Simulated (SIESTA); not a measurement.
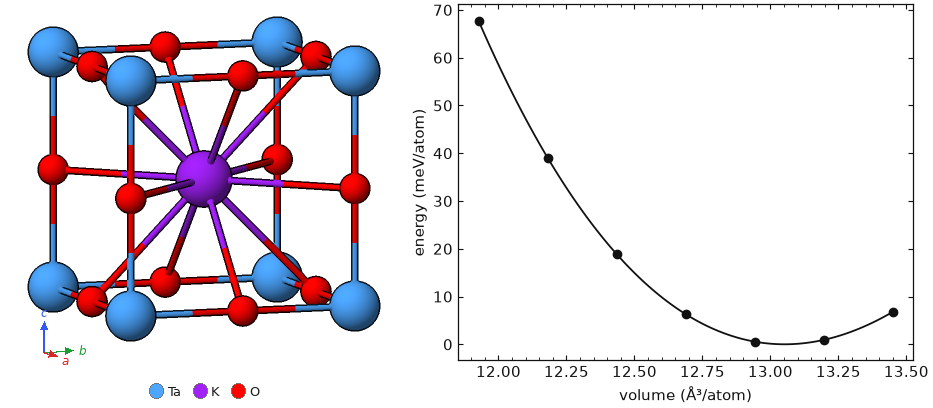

The plot gives the computed energy against volume for KTaO₃, space group Pm-3m (No. 221). The conventional cell is drawn beside the plot.

Starting cell:
```xyz
5
Lattice="3.9883 0.0000 0.0000 0.0000 3.9883 0.0000 0.0000 0.0000 3.9883" Properties=species:S:1:pos:R:3 pbc="T T T"
Ta    0.0000    0.0000    0.0000
K     1.9942    1.9942    1.9942
O     0.0000    0.0000    1.9942
O     0.0000    1.9942    0.0000
O     1.9942    0.0000    0.0000
```

Method: DFT in numerical atomic orbitals with pseudopotentials, no spin polarisation; energies at scaled volumes of the given cell, shape and fractions fixed, counted from the fit's minimum, third-order Birch-Murnaghan fit (SIESTA 5.4.2). Level: BLYP with D3(BJ).

k mesh 7×7×7; occupations Fermi–Dirac; smearing width 0.05 eV; potentials PseudoDojo 0.4 standard, converted to PSML; program settings basis DZP, mesh cutoff 800 Ry.

This calculation gives: equilibrium volume 13.05 Å³/atom and bulk modulus 189 GPa.

Now the level changes from BLYP with D3(BJ) to RPBE with D3(BJ). Predict the effect.

The equilibrium volume falls from 13.05 to 12.08 Å³/atom (−7.4 %) and the bulk modulus rises from 189 to 232 GPa (+23 %).

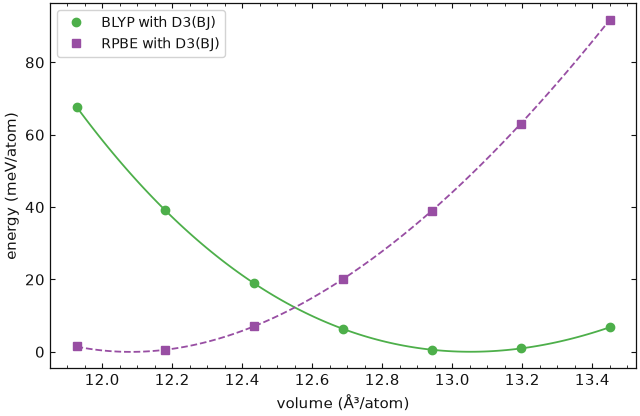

The two results together.

For both, limits of the calculation: short basis over semicore shells.

V0 and the bulk modulus come from third-order Birch–Murnaghan fits.

Wall time of the runs with 5 atoms in the input: BLYP+D3(BJ) equation of state, 13 min; RPBE+D3(BJ) equation of state, 13 min. They ran on one thread of Arm Neoverse V1. Each time covers all that its run computed. The hosts were shared with other jobs, which can slow a run.
